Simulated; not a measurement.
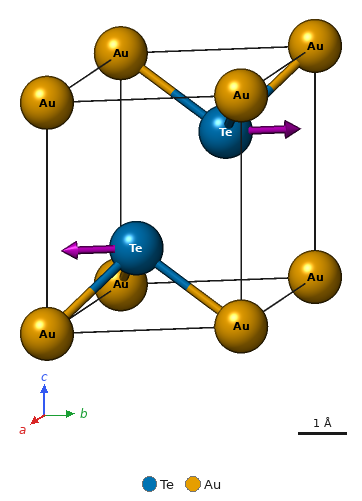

One vibrational mode of solid Te$_{2}$Au at the zone centre. The purple arrows are the displacements of the atoms (eigenvector over the root of the mass), of arbitrary overall length and sign. The picture is a ball-and-stick view of the cell of the calculation, seen slightly off an axis.

These are results of an electronic-structure code, DFT PBEsol, scalar-relativistic, plane waves, PAW, not measurements. (plane-wave cutoff 420 eV; k-point mesh 12 × 12 × 8; occupations fermi dirac; smearing width 0.15 eV; no spin polarisation)

The frequencies depend somewhat on the k-mesh and the smearing.

Describe the mode and give its frequency.

Answer. This is the E_g mode (doubly degenerate; one member of the set is drawn) at 5.3 meV, the lowest optical level, Raman-active by symmetry. The Au atoms stay at rest; atoms of one kind move against one another, with no net shift of their sublattice.

The PBEsol phonon run behind this took 6.9 min (wall time) on one thread of Arm Neoverse V1, with a peak memory of 2.4 GiB. The host was shared, and the program was a development build.
